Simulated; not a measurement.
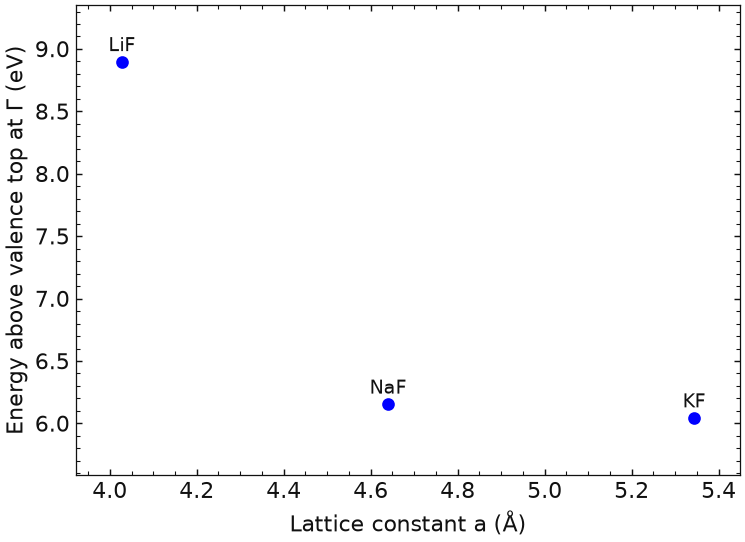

Lowest conduction level at Γ, counted from the valence-band top at Γ, for three rocksalt crystals against the lattice constant, each in its database cell. All by LAPW with PBEsol, without spin-orbit coupling, no moments; potentials: all-electron LAPW.

### How does the value at Γ change from Li to K?

LiF 8.90, NaF 6.15 and KF 6.04 eV: it falls at each step to the heavier element.

| compound | a (Å) | k mesh | Γ (eV) |
| --- | --- | --- | --- |
| LiF | 4.028 | 10×10×10 | 8.90 |
| NaF | 4.640 | 10×10×10 | 6.15 |
| KF | 5.344 | 9×9×9 | 6.04 |

LDA, GGA and most meta-GGA functionals understate gaps.

Cost: 3 timed runs behind this (inputs of 2 atoms) needed 1.3 to 5.1 s of wall time each, on one thread of AMD EPYC 9R45 (Zen 5) or Arm Neoverse V2. The hosts were shared with other jobs. The program was a development build.
